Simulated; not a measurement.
Start from this file.

```cif
data_structure
_symmetry_space_group_name_H-M 'P 1'
_symmetry_Int_Tables_number 1
_cell_length_a 4.6837
_cell_length_b 3.4226
_cell_length_c 5.1288
_cell_angle_alpha 90.000
_cell_angle_beta 99.540
_cell_angle_gamma 90.000
_cell_volume 81.08
loop_
_atom_site_label
_atom_site_type_symbol
_atom_site_fract_x
_atom_site_fract_y
_atom_site_fract_z
_atom_site_occupancy
Cu1 Cu 0.25000 0.25000 0.00000 1
Cu2 Cu 0.25000 0.75000 0.50000 1
O1 O 0.50000 0.91840 0.25000 1
O2 O 0.50000 0.08160 0.75000 1
Cu3 Cu 0.75000 0.75000 0.00000 1
Cu4 Cu 0.75000 0.25000 0.50000 1
O3 O 0.00000 0.41840 0.25000 1
O4 O 0.00000 0.58160 0.75000 1
```

Describe what this structure looks like.

The formula is CuO. Its lattice is base-centred monoclinic, its space group C2/c (No. 15). The cell has 8 atoms, namely 4 Cu, 4 O. About every Cu there are four O in a distorted square planar arrangement at 1.95 to 1.96 Å. The O atoms are each bonded to four Cu at 1.95 to 1.96 Å. Some metal-metal contacts may not be counted. The bonds build a three-dimensional framework.

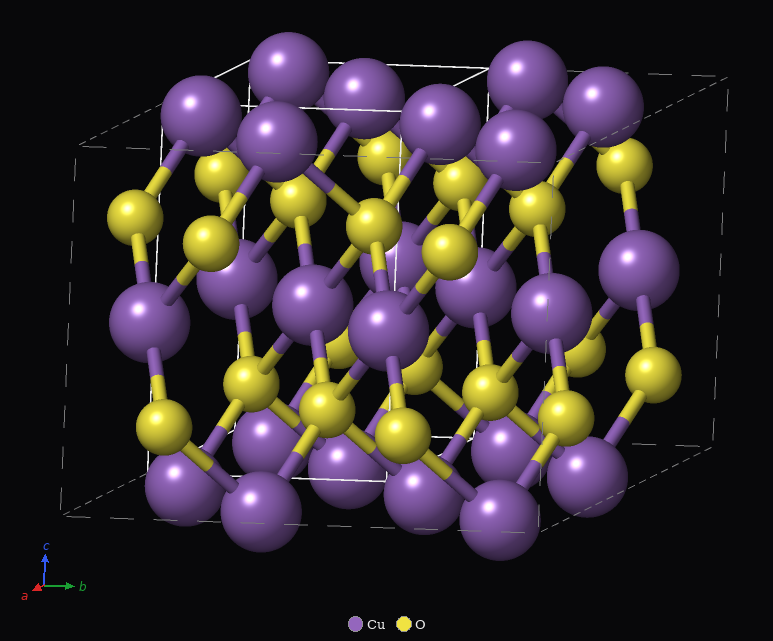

Ball-and-stick model, viewed slightly off an axis. One conventional unit cell is drawn solid; the view covers 2×2×1 cells. Colours: copper purple, oxygen yellow.

Starting structure: a structure as deposited in the Crystallography Open Database. Earlier steps of the study may have refined or changed the cell and positions. The program was used for an electronic-structure calculation on it.

At this level of theory the cell isn't at rest (compressed, at 6 GPa), so its distances can differ from those at equilibrium, the more so the softer the solid.

A run of the PBE single point behind this (4 atoms in its input) took 6.4 s of wall time on one thread of Intel Xeon 6975P-C (Granite Rapids). Command: `dft run input.yaml --threads 1 --pin off --max-ram 2560MiB --backend cpu --events-out ev --progress --plain --runs-dir out`. The host was shared with other jobs. The program was a development build.
